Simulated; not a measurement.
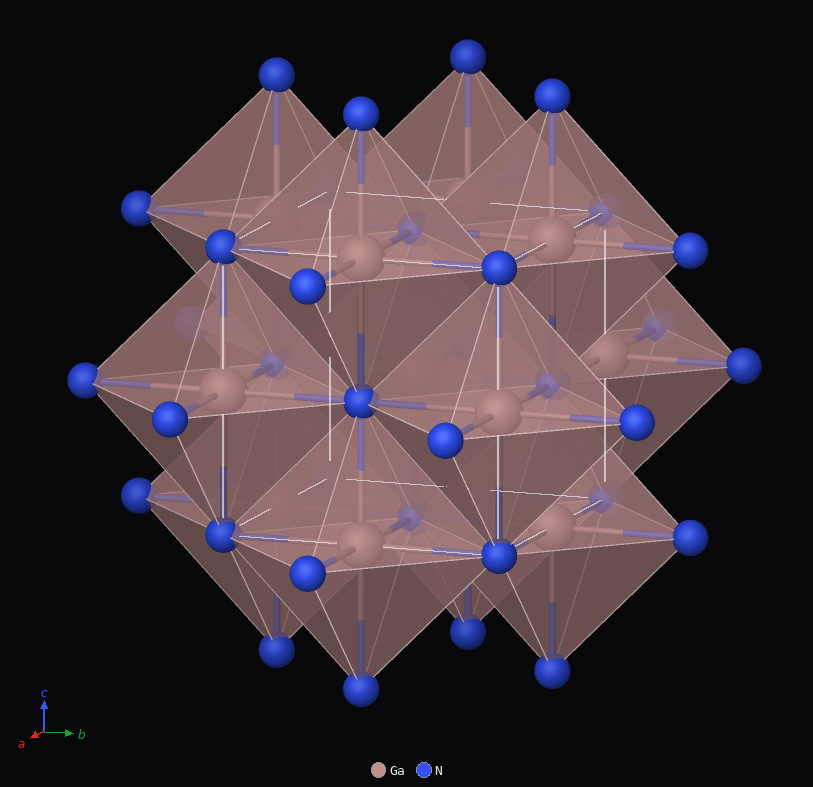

Structure drawing (polyhedral), viewed slightly off an axis. Thin lines show the drawn cell (a repeat of the simulation cell), with boundary atoms drawn in all their periodic places. Some neighbours outside the box are added.

GaN, a = 4.217 Å, b = 4.217 Å, c = 4.217 Å, α = 90.00°, β = 90.00°, γ = 91.16°. Strictly the space group is Immm (No. 71, within 0.01 Å). It is a distorted form of a face-centred cubic structure, space group Fm-3m (No. 225) within 0.25 Å: rock salt (NaCl type). It derives from a structure based on an entry of the Crystallography Open Database. The cell was then strained or its atoms displaced on purpose. It was run through an electronic-structure code as a DFT input.

This one geometry was computed with an electronic-structure code (DFT, plane waves, PAW) at three levels of theory: PBE, r2SCAN and HSE06. It was relaxed with r2SCAN and then strained.

### Which level gives the highest pressure at this volume, and what does that say about its equilibrium volume?

Highest: PBE (8.3 GPa), which points to the largest equilibrium volume. Lowest, with the smallest volume: HSE06 (-1.4 GPa). Levels within 0.5 GPa of each other can't be told apart.

### How does the band gap change with the level of theory?

PBE: a gap of 0.53 eV, indirect; r2SCAN: a gap of 1.05 eV, indirect; HSE06: a gap of 1.80 eV, indirect.

### Collect the results in a table.

| level | cutoff (eV) | k-mesh of the run's cell | gap (eV) | pressure (GPa) |
| --- | --- | --- | --- | --- |
| PBE | 420 | 10×10×10 | 0.53 | 8.3 |
| r2SCAN | 500 | 10×10×10 | 1.05 | 0.0 |
| HSE06 | 420 | 8×8×8 | 1.80 | -1.4 |

Gaps are taken on the k-mesh, the band path or extra points of each run.

Wall times with 2 atoms in the input: PBE single point, 1.1 s; r2SCAN single point, 2.3 s; HSE06 single point, 33 s. They ran on 4 threads of Arm Neoverse V1. Launch command: `dft run input.yaml --threads 4 --pin off --max-ram 4608MiB --backend cpu --events-out ev --progress --plain --runs-dir out`. The times give a sense of scale, and aren't a controlled comparison. The hosts were shared, so the times are rough. The program was a development build.
